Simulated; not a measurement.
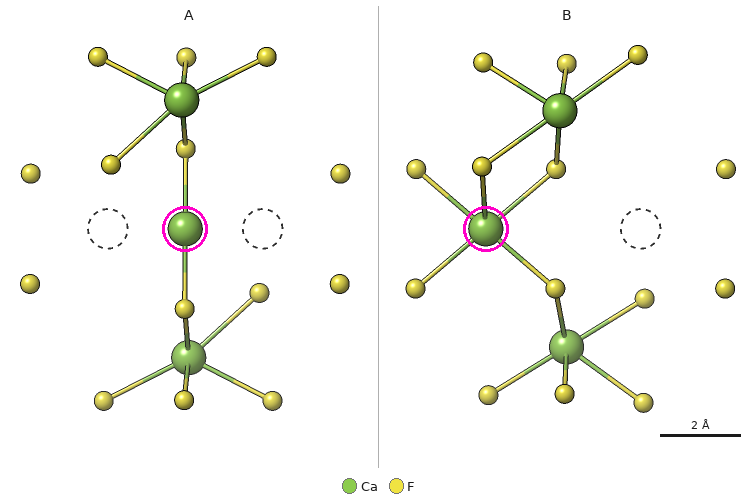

A vacancy jump of calcium in CaF₂ (Fm-3m phase), in a cell of charge −2 (on a uniform background) with 23 atoms, whose images lie 7.8 Å apart. One frame is the relaxed vacancy; in the other the neighbouring Ca atom (ringed) was set half-way along its jump of 3.90 Å and all atoms were relaxed in the symmetry of that start. Dashed circles mark empty sites. A ball-and-stick model of the slice 3.8 Å thick through the jump, out to 5.1 Å from its middle, seen across the jump.

The calculation used DFT PBE, scalar-relativistic, plane waves, PAW. (plane-wave cutoff 420 eV; k-point mesh 4 × 4 × 4; occupations gaussian; smearing width 0.05 eV; no spin polarisation; atoms relaxed in a fixed cell; force threshold 0.02 eV/Å).

**What does the half-way point cost?**

Frame A is the half-way start after relaxation. It lies 3.10 eV above the relaxed vacancy. The atom stays half-way, on the straight line. The symmetry of the start was kept and can hold it there, so for a path with one hump at the middle this is the barrier or an upper bound to it. There it has 2 F as nearest neighbours, the closest at 2.03 Å. The gap on the mesh is 6.98 eV with the relaxed vacancy and 5.88 eV half-way.

Limits of the set-up: the periodic images lie only 7.8 Å apart, so the values are limited by the cell's size; the cell is charged, on a uniform background, and energies carry no finite-size correction.

Run times: of two of the runs behind this (PBE relaxation; inputs of 23 atoms), the shorter needed 33 s of wall time and the longer 2.2 min, on 4 threads of Arm Neoverse V1. Launch command: `dft run input.yaml --threads 4 --pin off --max-ram 9216MiB --backend cpu --events-out ev --progress --plain --runs-dir out`. The hosts were shared with other jobs. The program was a development build.
